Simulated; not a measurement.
Consider Al$_{2}$O$_{3}$.

The calculation's input:

```
crystal:
  lattice:
    - [-4.7738611996, -2.7561900487, 4.3382850848]
    - [4.7738611996, -2.7561900487, 4.3382850848]
    - [0.0, 5.5123800973, 4.3382850848]
  atoms:
    - { symbol: Al, position: [0.1479209713, 0.1479209713, 0.1479209713] }
    - { symbol: Al, position: [0.6479209713, 0.6479209713, 0.1479209713] }
    - { symbol: Al, position: [0.6479209713, 0.1479209713, 0.6479209713] }
    - { symbol: Al, position: [0.1479209713, 0.6479209713, 0.6479209713] }
    - { symbol: Al, position: [0.3520790287, 0.3520790287, 0.3520790287] }
    - { symbol: Al, position: [0.8520790287, 0.8520790287, 0.3520790287] }
    - { symbol: Al, position: [0.8520790287, 0.3520790287, 0.8520790287] }
    - { symbol: Al, position: [0.3520790287, 0.8520790287, 0.8520790287] }
    - { symbol: Al, position: [0.6479209713, 0.6479209713, 0.6479209713] }
    - { symbol: Al, position: [0.1479209713, 0.1479209713, 0.6479209713] }
    - { symbol: Al, position: [0.1479209713, 0.6479209713, 0.1479209713] }
    - { symbol: Al, position: [0.6479209713, 0.1479209713, 0.1479209713] }
    - { symbol: Al, position: [0.8520790287, 0.8520790287, 0.8520790287] }
    - { symbol: Al, position: [0.3520790287, 0.3520790287, 0.8520790287] }
    - { symbol: Al, position: [0.3520790287, 0.8520790287, 0.3520790287] }
    - { symbol: Al, position: [0.8520790287, 0.3520790287, 0.3520790287] }
    - { symbol: O, position: [0.4029299275, 0.5970700725, 0.75] }
    - { symbol: O, position: [0.9029299275, 0.0970700725, 0.75] }
    - { symbol: O, position: [0.9029299275, 0.5970700725, 0.25] }
    - { symbol: O, position: [0.4029299275, 0.0970700725, 0.25] }
    - { symbol: O, position: [0.4029299275, 0.25, 0.5970700725] }
    - { symbol: O, position: [0.9029299275, 0.75, 0.5970700725] }
    - { symbol: O, position: [0.9029299275, 0.25, 0.0970700725] }
    - { symbol: O, position: [0.4029299275, 0.75, 0.0970700725] }
    - { symbol: O, position: [0.5970700725, 0.75, 0.4029299275] }
    - { symbol: O, position: [0.0970700725, 0.25, 0.4029299275] }
    - { symbol: O, position: [0.0970700725, 0.75, 0.9029299275] }
    - { symbol: O, position: [0.5970700725, 0.25, 0.9029299275] }
    - { symbol: O, position: [0.75, 0.4029299275, 0.5970700725] }
    - { symbol: O, position: [0.25, 0.9029299275, 0.5970700725] }
    - { symbol: O, position: [0.25, 0.4029299275, 0.0970700725] }
    - { symbol: O, position: [0.75, 0.9029299275, 0.0970700725] }
    - { symbol: O, position: [0.25, 0.5970700725, 0.4029299275] }
    - { symbol: O, position: [0.75, 0.0970700725, 0.4029299275] }
    - { symbol: O, position: [0.75, 0.5970700725, 0.9029299275] }
    - { symbol: O, position: [0.25, 0.0970700725, 0.9029299275] }
    - { symbol: O, position: [0.5970700725, 0.4029299275, 0.25] }
    - { symbol: O, position: [0.0970700725, 0.9029299275, 0.25] }
    - { symbol: O, position: [0.0970700725, 0.4029299275, 0.75] }
    - { symbol: O, position: [0.5970700725, 0.9029299275, 0.75] }
basis:
  ecutwfc: 420
  xc_grid: 2
kpoints:
  mp_grid: { grid: [2, 2, 2], shift: [0.5, 0.5, 0.5] }
hamiltonian:
  xc: pbesol
scf:
  occupations: { method: gaussian, width: 0.02 }
output:
  forces: true
  stress: true
  eigenvalues: true
  write_density: true
  write_potential: true
  elf: true
  volumetric_format: npy
```

Run with:

```sh
dft run input.yaml --threads 8 --pin off --max-ram 16384MiB --backend cpu --events-out ev --progress --plain --runs-dir out
```

Space group R-3c; a cell that goes back to a database of computed crystals (as listed there, or changed since), not necessarily the ambient phase.

Level of theory: DFT PBEsol, scalar-relativistic, plane waves, PAW.

Question: Predict the valence pseudo-density and electron localisation function between the atoms.

Answer: Al–O (1.86 Å): the density is about 0.64 e/Å³ at the midpoint; the ELF peaks at about 0.85 in the valence shell of O, 0.7 Å from its nucleus, and is about 0.80 at the midpoint.
Al–O (1.97 Å): ρ at the midpoint is about 0.51 e/Å³; the ELF peaks at about 0.85 in the valence shell of O, 0.7 Å from its nucleus, and is about 0.75 at the midpoint.

Question: Does the calculation give a band gap?

Answer: It is gapped, with a Kohn–Sham gap of 7.1 eV on the k-point mesh, an upper bound to the gap of this method.

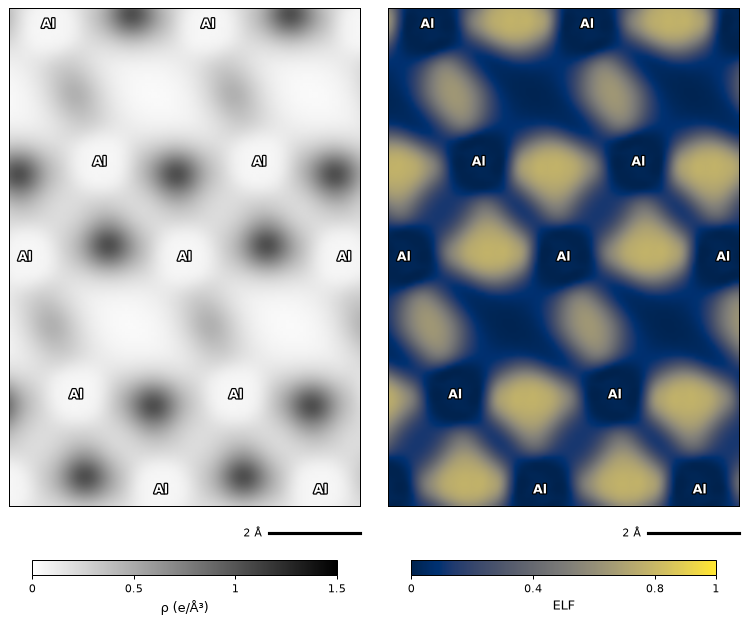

Computed valence pseudo-density and electron localisation function on the (11̄0) plane of the calculation cell, in this order. Atoms just off the plane (O, 0.7 Å away) can leave unmarked features too.

In a PAW calculation such maps are meaningful between the atoms, not at the nuclei.

The PBEsol single point behind this (40 atoms in its input) needed 1.6 s of wall time on 8 threads of Arm Neoverse V2, with a peak memory of 0.69 GiB. The host was shared with other jobs. The program was a development build.
